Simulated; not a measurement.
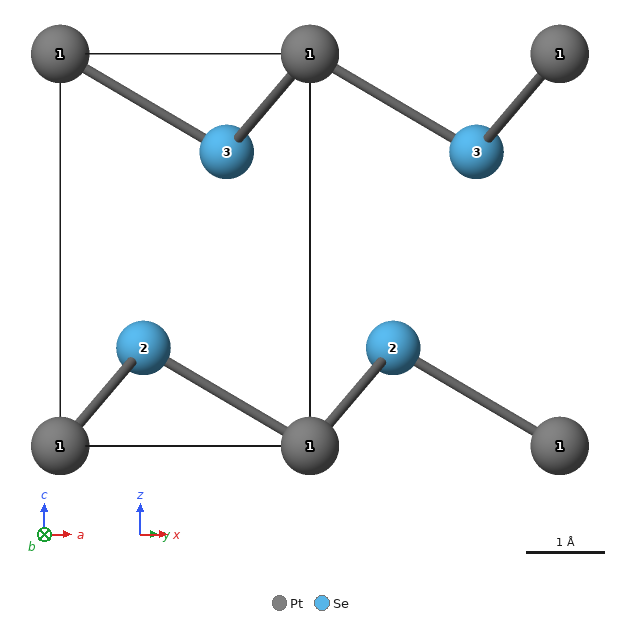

A scan of solid PtSe$_{2}$ (P-3m1): the cell is strained equally along x and y and separately along z, with the atoms kept at their fractional coordinates. x, y and z are the Cartesian axes of the input. The picture shows the reference cell. Style: ball-and-stick. Shown: the cell of the calculation, repeated 2 × 2 × 1 with one cell outlined, along the b axis.

Computed with an electronic-structure code, DFT PBEsol, scalar-relativistic, plane waves, PAW. Settings: plane-wave cutoff 420 eV; k-point mesh 12 × 12 × 10; occupations gaussian; smearing width 0.15 eV; no spin polarisation. Energies (free energies at the smearing named) are counted from the cell as listed in its source, which wasn't relaxed.

```
Pt Se
1.0
     3.72400    0.00000    0.00000
    -1.86200    3.22508    0.00000
     0.00000    0.00000    5.06200
Pt Se
1 2
Direct
  0.00000 0.00000 0.00000
  0.33333 0.66667 0.25000
  0.66667 0.33333 0.75000
```

Question: What energies does the calculation give on a grid with rows −0.080, −0.040, 0.000, 0.040, 0.080 and columns −0.080, −0.040, 0.000, 0.040, 0.080 (strain along x and y; strain along z)?

Answer: Rows: strain along x and y; columns: strain along z; values in meV/atom.

|  | −0.080 | −0.040 | 0.000 | 0.040 | 0.080 |
| --- | --- | --- | --- | --- | --- |
| −0.080 | 744 | 562 | 419 | 311 | 236 |
| −0.040 | 277 | 177 | 108 | 67 | 51 |
| 0.000 | 60 | 17 | 0 | 5 | 30 |
| 0.040 | 22 | 20 | 38 | 74 | 126 |
| 0.080 | 108 | 135 | 178 | 235 | 304 |

In pairs of (strain along x and y; strain along z): the lowest computed point lies at (0.000, 0.000) (0 meV/atom), the highest at (−0.080, −0.080) (744 meV/atom). The valley is tilted: raising the in-plane strain is made harder by raising the strain along z. Over the ranges scanned the energy rises more along the first axis, the in-plane strain. The pressure runs from −16.0 GPa at (0.080, 0.080) to 64.0 GPa at (−0.080, −0.080).

As a map, interpolated between the computed points (dots):

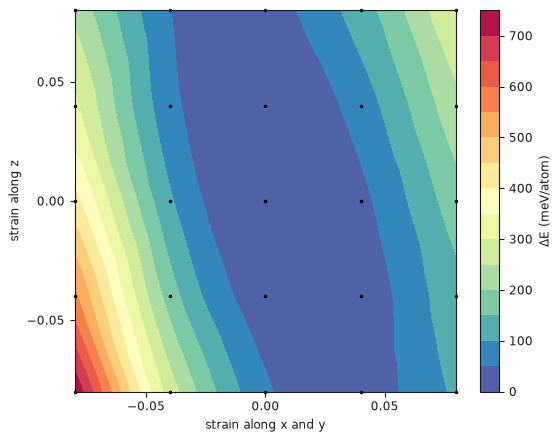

Limits of the set-up: without a dispersion correction the spacing of layers or molecules that only dispersion holds together is unreliable.

Run times: 25 of the runs behind this (PBEsol single point; inputs of 3 atoms) took 6.3 to 23 s of wall time each (median 14 s), on one thread of Arm Neoverse V1 or Intel Xeon 6975P-C (Granite Rapids). Launch command: `dft run input.yaml --threads 1 --pin off --max-ram 2560MiB --backend cpu --events-out ev --progress --plain --runs-dir out`. The hosts were shared, so the times are rough. The program was a development build.
